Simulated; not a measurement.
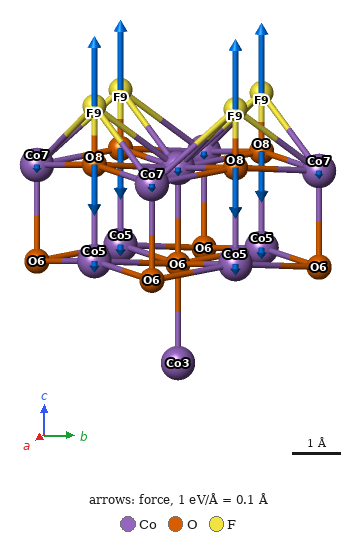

Starting geometry of a slab of composition Co$_{4}$O$_{4}$F (cut from the I4/mmm phase) with the computed forces as blue arrows. Style: ball-and-stick. Shown: the atoms within 4.2 Å of the atom that moves most (axes of the 2 × 3 repeat of the cell, outlined in the plane, without the vacuum), slightly off an axis.

Case: F put at a top O site. The slab is the (0 0 1) face of CoO with F on it. 4 atoms are held fixed.

The calculation used DFT PBE, scalar-relativistic, plane waves, PAW.

Input
```yaml
crystal:
  lattice:
    - [3.0160003058, 0.0, 0.0]
    - [0.0, 3.0160003058, 0.0]
    - [0.0, 0.0, 25.3217498647]
  atoms:
    - { symbol: Co, position: [0.5, 0.5, 0.3356798028], spin: 2.66 }
    - { symbol: O, position: [0.0, 0.0, 0.3356798028], spin: 0.32 }
    - { symbol: Co, position: [0.0, 0.0, 0.4188987732], spin: 2.8 }
    - { symbol: O, position: [0.5, 0.5, 0.4188987732], spin: 0.39 }
    - { symbol: Co, position: [0.5, 0.5, 0.5096396808], spin: 2.71 }
    - { symbol: O, position: [0.0, 0.0, 0.5016353637], spin: 0.39 }
    - { symbol: Co, position: [0.0, 0.0, 0.5820084598], spin: 2.65 }
    - { symbol: O, position: [0.5, 0.5, 0.5902525639], spin: 0.35 }
    - { symbol: F, position: [0.5, 0.5, 0.6392223234], spin: 1.0 }
basis:
  ecutwfc: 420
kpoints:
  mp_grid: { grid: [10, 10, 1] }
hamiltonian:
  xc: pbe
scf:
  occupations: { method: gaussian, width: 0.1 }
output:
  forces: true
  eigenvalues: true
  populations: true
  write_density: true
  write_potential: true
  elf: true
  volumetric_format: npy
magnetization:
  spin_polarized: true
relax:
  adjacent_minimum: "off"
  f_tol: 0.03
  max_steps: 70
  constraints: [{ sites: [0, 1, 2, 3] }]
efield:
  axis: 3
  dipole_correction: true
  ramp_width: 0.04
```

Command:
```bash
dft run input.yaml --threads 2 --pin off --max-ram 5120MiB --backend cpu --events-out ev --progress --plain --runs-dir out
```

### Is this structure relaxed? If not, where do the atoms go?

It isn't relaxed: the largest force vector, on F9, is 14.87 eV/Å. The final displacements follow the starting forces only in part (cosine between the two patterns 0.56). The largest move is that of Co7, 0.89 Å along the normal (+c). Largest moves by element: Co 0.89 Å, F 0.53 Å, O 0.50 Å. The lattice vectors keep their values. Some distances before and after: O8–F9 1.240 → 2.263 Å, O6–Co7 2.035 → 3.045 Å, Co5–O8 2.041 → 1.737 Å, Co7–O8 2.143 → 2.437 Å. Near contacts open, among them: O6–Co7 (2.04 → 3.04 Å), O8–F9 (1.24 → 2.26 Å). Bond angles that change, for instance: Co5–O6–Co5 169.1° → 173.1°. After 11 accepted moves (13 points after the start) the energy has fallen by 4.907 eV per cell of the calculation. Largest force component left free by the constraints: 15 eV/Å at the start, 0.02 eV/Å at the end. The line search rejected the trial step at point 8 of the run, counted from 0. 1 step only repeated the SCF at the same geometry. The program noted that the starting moments weren't kept. The run may lie on a higher electronic state than the lowest, so the end point isn't shown to be the ground-state structure.

Limits of the set-up: the periodic images lie only 3.0 Å apart, so the values are limited by the cell's size.

Timing: the PBE relaxation behind this (9 atoms in its input) took 15 min of wall time on 2 threads of Arm Neoverse V1, with a peak memory of 0.88 GiB. The host was shared, so the time is rough. The program was a development build.
